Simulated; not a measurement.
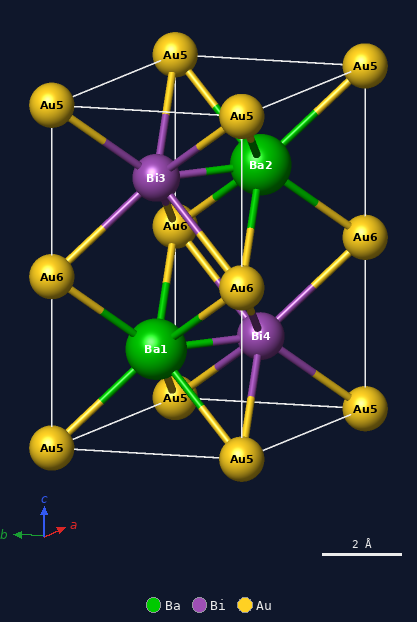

The structure (ball-and-stick view of the cell of the calculation, seen at an oblique angle; atoms are numbered from 1 in the order of the input). Near neighbours in the crystal (not all of them lie inside the picture): Ba has 6 Au at 3.65 Å and 3 Bi at 2.82 Å; Bi has 6 Au at 3.65 Å and 3 Ba at 2.82 Å; Au has 6 Ba at 3.65 Å and 6 Bi at 3.65 Å.

# BaBiAu: single-point calculation

System: BaBiAu (P6₃/mmc, 6 atoms in the cell).
Method: DFT PBE, scalar-relativistic, plane waves, PAW, no spin polarisation.

The structure derives from an entry of the Crystallography Open Database. It belongs to a series of runs on one base structure; here: as before, with the keys of group cell set back to the reference's. Figures and captions count atoms from 1; the log counts them from 0 in places.

The input
```yaml
crystal:
  lattice:
    - [4.8859999468, 0.0, 0.0]
    - [-2.4429999734, 4.2314000768, 0.0]
    - [0.0, 0.0, 9.241]
  atoms:
    - { symbol: Ba, position: [0.3333333333, 0.6666666667, 0.25] }
    - { symbol: Ba, position: [0.6666666667, 0.3333333333, 0.75] }
    - { symbol: Bi, position: [0.3333333333, 0.6666666667, 0.75] }
    - { symbol: Bi, position: [0.6666666667, 0.3333333333, 0.25] }
    - { symbol: Au, position: [0.0, 0.0, 0.0] }
    - { symbol: Au, position: [0.0, 0.0, 0.5] }
basis:
  ecutwfc: 420
kpoints:
  mp_grid: { grid: [3, 3, 2] }
hamiltonian:
  xc: pbe
scf:
  occupations: { method: cold, width: 0.0088 }
  max_iter: 30
  convergence: { dr2_threshold: "1e-11 eV" }
output:
  forces: true
  stress: true
  eigenvalues: true
```

Launch command:
```bash
dft run input.yaml --threads 1 --pin off --max-ram 1331MiB --backend cpu --events-out ev --progress --plain --runs-dir out
```

Output
```
Engine: dft, x86_64-unknown-linux-gnu
Pseudopotentials: kind: paw
Pseudopotential: Ba, paw, valence charge 10, recommended cutoff 420 eV (normal), Ba.paw
Pseudopotential: Bi, paw, valence charge 15, recommended cutoff 420 eV (normal), Bi.paw
Pseudopotential: Au, paw, valence charge 19, recommended cutoff 420 eV (normal), Au.paw
Functional definition: PBE
  parameter kappa = 0.804
  parameter beta = 0.06672455060314922
  exchange = pbe_x(kappa = kappa, mu = beta*pi^2/3)
  correlation = pbe_c(beta = beta)
Crystal: 6 atoms, lattice volume = 191.054 Å³
Basis set: ecut = 420 eV, 3745 PW (Γ), exchange–correlation on 72×72×128 points (8 copies of the dense FFT grid, shifted against one another)
Bands: 53, of which v1, the nominal top of the filled ones, is band 44 counted from 1 (43 counted from 0)
Symmetry: 24 space group operations
Space group: P63/mmc (ITA 194), of the structure as read, at distance tolerance 5.8e-5 Å
k-points: 6 of 18
Non-local potential: Ba, projectors of the file, l = 0: 3, l = 1: 2, l = 2: 2, l = 3: 2
Non-local potential: Bi, projectors of the file, l = 0: 2, l = 1: 2, l = 2: 2, l = 3: 2
Non-local potential: Au, projectors of the file, l = 0: 3, l = 1: 2, l = 2: 2, l = 3: 1
PAW form: soft (Blöchl's): semilocal exchange-correlation on the pseudo side does not see the compensation charge
PAW one-centre angular grid: Ba, 194 points (default); XC on 64 Gauss nodes
PAW one-centre angular grid: Bi, 590 points (default); XC on 64 Gauss nodes
PAW one-centre angular grid: Au, 590 points (default); XC on 64 Gauss nodes
Initial density: superposition of atomic densities (neutral atoms: chi_scale 0, normalization atom), corrected by the library's trained network
Initial wavefunctions: pseudopotential atomic-orbital guess
Functional: x = pbe(κ = 0.804, μ = 0.2195149727645171), c = pbe(β = 0.06672455060314922)
SCF iter   1: F=—  HF=-62987.466815 eV  |F-HF|=—  |Δ(HF+E_count)|=         —  Δρ=3.42e-3  dr2=5.00e-2  ethr=1.77e-3  ⟨swp⟩=8.3  Hψ=1407  notcnv=0
preconditioner: auto → Kerker (q_TF=auto, 2.398 Å⁻¹)  [metal: Δε(μ)=0.152 eV  Ē_g=8.537 eV  σ=0.009 eV  W_gap=0.50  n_scr=36 (ndim 8)  ℏωp=18.6 eV  f_vac=0.002  D(μ)=55.83/eV (n_scr^D=1232)]
SCF iter   2: F=—  HF=-62987.459466 eV  |F-HF|=—  |Δ(HF+E_count)|=   7.35e-3  S|Δr|=    0.00e0  Δρ=2.24e-3  dr2=2.53e-2  ethr=5.69e-5  ⟨swp⟩=2.3  Hψ=674  notcnv=0  defer=14
SCF iter   3: F=—  HF=-62987.451880 eV  |F-HF|=—  |Δ(HF+E_count)|=   7.59e-3  S|Δr|=    0.00e0  Δρ=5.94e-4  dr2=7.82e-4  ethr=2.88e-5  ⟨swp⟩=3.2  Hψ=498  notcnv=0  defer=14
SCF iter   4: F=—  HF=-62987.451824 eV  |F-HF|=—  |Δ(HF+E_count)|=   5.63e-5  S|Δr|=    0.00e0  Δρ=2.33e-4  dr2=1.76e-4  ethr=8.89e-7  ⟨swp⟩=2.0  Hψ=573  notcnv=0  defer=14
SCF iter   5: F=—  HF=-62987.451821 eV  |F-HF|=—  |Δ(HF+E_count)|=   2.84e-6  S|Δr|=    0.00e0  Δρ=9.04e-5  dr2=3.83e-5  ethr=2.00e-7  ⟨swp⟩=2.3  Hψ=564  notcnv=0  defer=14
SCF iter   6: F=—  HF=-62987.451782 eV  |F-HF|=—  |Δ(HF+E_count)|=   3.92e-5  S|Δr|=    0.00e0  Δρ=4.62e-5  dr2=7.19e-6  ethr=4.35e-8  ⟨swp⟩=2.0  Hψ=470  notcnv=0  defer=14
SCF iter   7: F=—  HF=-62987.451833 eV  |F-HF|=—  |Δ(HF+E_count)|=   5.11e-5  S|Δr|=    0.00e0  Δρ=1.63e-5  dr2=1.09e-6  ethr=8.17e-9  ⟨swp⟩=2.0  Hψ=568  notcnv=0  defer=14
SCF iter   8: F=—  HF=-62987.451833 eV  |F-HF|=—  |Δ(HF+E_count)|=   4.96e-8  S|Δr|=    0.00e0  Δρ=4.43e-6  dr2=7.91e-8  ethr=1.24e-9  ⟨swp⟩=2.0  Hψ=458  notcnv=0  defer=14
SCF iter   9: F=—  HF=-62987.451833 eV  |F-HF|=—  |Δ(HF+E_count)|=   3.19e-9  S|Δr|=    0.00e0  Δρ=1.51e-6  dr2=5.81e-9  ethr=8.99e-11  ⟨swp⟩=2.0  Hψ=526  notcnv=0  defer=14
SCF iter  10: F=—  HF=-62987.451833 eV  |F-HF|=—  |Δ(HF+E_count)|=   2.79e-9  S|Δr|=    0.00e0  Δρ=4.55e-7  dr2=5.24e-10  ethr=6.60e-12  ⟨swp⟩=2.0  Hψ=567  notcnv=0  defer=14
SCF iter  11: F=—  HF=-62987.451833 eV  |F-HF|=—  |Δ(HF+E_count)|=  1.02e-10  S|Δr|=    0.00e0  Δρ=9.19e-8  dr2=2.10e-11  ethr=1.00e-12  ⟨swp⟩=2.0  Hψ=495  notcnv=0  defer=14
SCF iter  12: F=-62987.451833 eV  HF=-62987.451833 eV  |F-HF|=7.28e-12  |Δ(HF+E_count)|=  7.28e-12  S|Δr|=    0.00e0  Δρ=3.01e-8  dr2=2.81e-12  ethr=1.00e-12  ⟨swp⟩=13.3  Hψ=2079  notcnv=0
SCF 1 converged in 12 iterations: F = -62987.451833 eV  dr2 = 2.81e-12
  greatest PAW one-centre occupation: 1.000 electrons in one spin orbital (limit 2), on the Au atom at site 5 (counted from 0), in its partial waves of l = 0
```

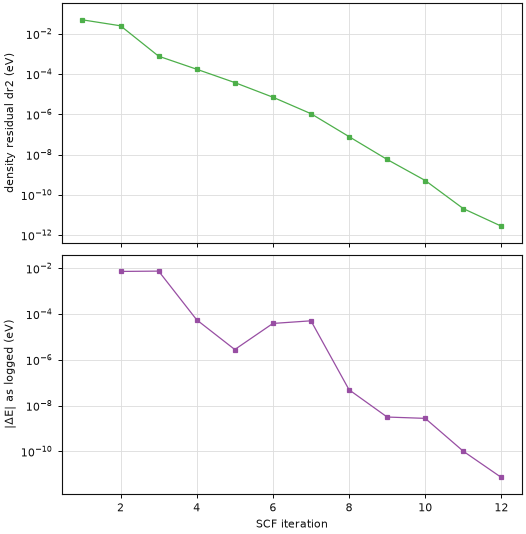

Convergence of the self-consistent field: density residual dr2 and size of the energy change against the SCF iteration. The residual falls at every step.

```
SCF converged after 12 iterations
Stability not checked: this state was not tested for a lower state beside it, because cold or Methfessel-Paxton smearing, or corrected tetrahedra, fill the levels in a way that the test cannot read (fill_not_monotonic; see scf.lower_state_search)
Free energy (F): -62987.451833 eV
Harris-Foulkes:  -62987.451833 eV  (|F-HF|=7.28e-12)
Internal energy: -62987.450870 eV  (E = F + TS)
E sigma→0 (E₀):  -62987.451512 eV
Entropy (-TS):   -0.000963 eV (-0.160 meV/atom)
Fermi energy:    10.851974 eV
--- Per-component energies (eV) ---
  E_band       = -992.111404
  E_kinetic    = 2174.656251
  E_local      = -9150.389728  (includes V_loc(G=0)·N_el)
  E_nonlocal   = 1382.280318
  E_hartree    = 3543.996186
  E_xc         = -1100.244055
  E_vxc        = -1117.498194  (∫ρ·V_xc dr)
  E_paw        = -51193.298524  (= ΣΔE_a)
  E_vpaw       = -1369.154523  (= ΣTr[D̂ρ^β])
  E_aug_tail   = 0.002005  (compensation charges beyond the density's cutoff)
  E_ewald      = -8644.453322
  E_smearing   = -0.000963  (= −TS)
  E_closure    = -0.000000  (closes the sum)
  Σ components = -62987.451833   (vs F -62987.451833, Δ=0.00e0)
--- Forces (eV/Å), atoms counted from 1 ---
  atom   1  Ba    -0.00000000    -0.00000000     0.00000000
  atom   2  Ba    -0.00000000     0.00000000     0.00000000
  atom   3  Bi     0.00000000    -0.00000000     0.00000000
  atom   4  Bi     0.00000000     0.00000000     0.00000000
  atom   5  Au    -0.00000000     0.00000000     0.00000000
  atom   6  Au    -0.00000000    -0.00000000     0.00000000
  max |Σ_I F_I| component: 2.66e-17 eV/Å
--- Stress (GPa, compression-positive) ---
       22.682679       0.000000       0.000000
        0.000000      22.682679       0.000000
        0.000000       0.000000      -7.746987
  P = ⅓ Tr σ = 12.5395 GPa (125.395 kbar)
--- Band table (eV; the first three rows and the last of 6) ---
  k-point 0: bands = ["-93.9385", "-93.9385", "-45.3954", "-45.3953", "-45.3935", "-45.3935", "-45.3935", "-45.3935", "-16.6660", "-16.6619", "-11.9797", "-11.9797", "-11.9796", "-11.9796", "-11.8402", "-11.8402", "-11.8393", "-11.8393", "-11.8203", "-11.8173", "-2.0898", "-2.0898", "-2.0703", "-2.0703", "-2.0216", "-1.8738", "-0.0114", "0.1328", "6.9456", "6.9998", "6.9998", "7.2226", "7.3235", "7.3235", "7.4667", "7.4667", "7.4790", "7.4790", "7.7846", "8.0196", "8.9678", "8.9678", "9.9649", "9.9649", "10.1407", "12.6395", "13.3948", "13.7606", "13.7606", "13.9233", "14.3104", "14.3104", "15.3543"]
  k-point 1: bands = ["-93.9385", "-93.9385", "-45.3954", "-45.3954", "-45.3935", "-45.3935", "-45.3935", "-45.3935", "-16.6639", "-16.6639", "-11.9797", "-11.9797", "-11.9797", "-11.9797", "-11.8397", "-11.8397", "-11.8397", "-11.8397", "-11.8188", "-11.8188", "-2.0801", "-2.0801", "-2.0801", "-2.0801", "-1.9522", "-1.9522", "0.0690", "0.0690", "7.1267", "7.1267", "7.1979", "7.1979", "7.1979", "7.1979", "7.3945", "7.3945", "7.3945", "7.3945", "7.7064", "7.7064", "9.4776", "9.4776", "9.4776", "9.4776", "11.3654", "11.3654", "14.2269", "14.2269", "14.2269", "14.2269", "14.4024", "14.4024", "15.2089"]
  k-point 2: bands = ["-93.9385", "-93.9385", "-45.3954", "-45.3953", "-45.3936", "-45.3935", "-45.3935", "-45.3935", "-16.6450", "-16.6431", "-11.9623", "-11.9622", "-11.9260", "-11.9257", "-11.8437", "-11.8431", "-11.8405", "-11.8398", "-11.8373", "-11.8355", "-3.1737", "-3.1526", "-2.2549", "-2.2431", "-1.9182", "-1.8486", "1.4370", "1.4682", "6.9307", "6.9774", "7.3067", "7.3089", "7.3920", "7.4387", "7.4998", "7.5045", "7.5177", "7.5312", "7.6508", "7.8052", "9.0071", "9.4350", "10.2319", "10.8507", "10.9532", "11.2103", "12.4128", "12.6099", "14.0278", "14.1943", "14.7912", "14.8537", "15.0482"]
  k-point 5: bands = ["-93.9385", "-93.9385", "-45.3954", "-45.3954", "-45.3935", "-45.3935", "-45.3935", "-45.3935", "-16.6342", "-16.6342", "-11.9517", "-11.9517", "-11.8908", "-11.8908", "-11.8540", "-11.8540", "-11.8445", "-11.8445", "-11.8412", "-11.8412", "-3.4325", "-3.4325", "-2.4777", "-2.4777", "-1.8494", "-1.8494", "2.0785", "2.0785", "7.0356", "7.0356", "7.3671", "7.3671", "7.4848", "7.4848", "7.5184", "7.5184", "7.5962", "7.5962", "8.0464", "8.0464", "8.6988", "8.6988", "10.2212", "10.2212", "11.5104", "11.5104", "12.9650", "12.9650", "13.1297", "13.1297", "14.1691", "14.1691", "15.8522"]
```

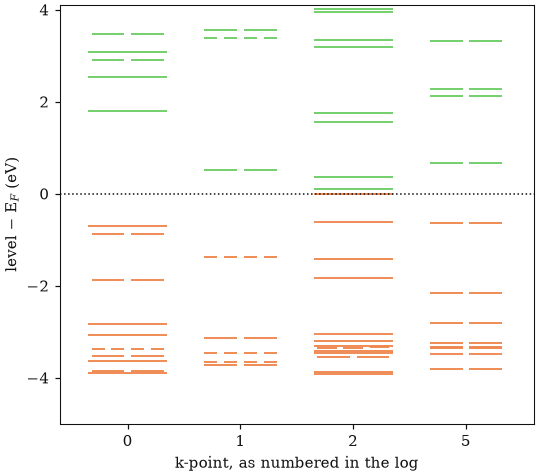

Kohn–Sham levels near the Fermi level (dotted) at the few k-points that the log prints; levels within 0.02 eV of each other stand side by side. The system is metallic on the full mesh.

Results in brief

- outcome: converged
- space group (tolerance 0.01 Å): P6₃/mmc (194)
- electrons treated: 88
- free energy: −62987.4518 eV
- Fermi energy: 10.852 eV
- gap on the k-point mesh: none (metallic)
- pressure: 12.54 GPa
- largest force (length of the vector): under 0.001 eV/Å
- hardware: 1 thread of an x86-64 CPU, shared host
- wall time: 14 s
- peak memory: 0.48 GiB

Notes

The k-point mesh is coarse (a preliminary or cheap run), so energies and forces are approximate. Spin–orbit coupling is left out, which matters for Au and Bi.
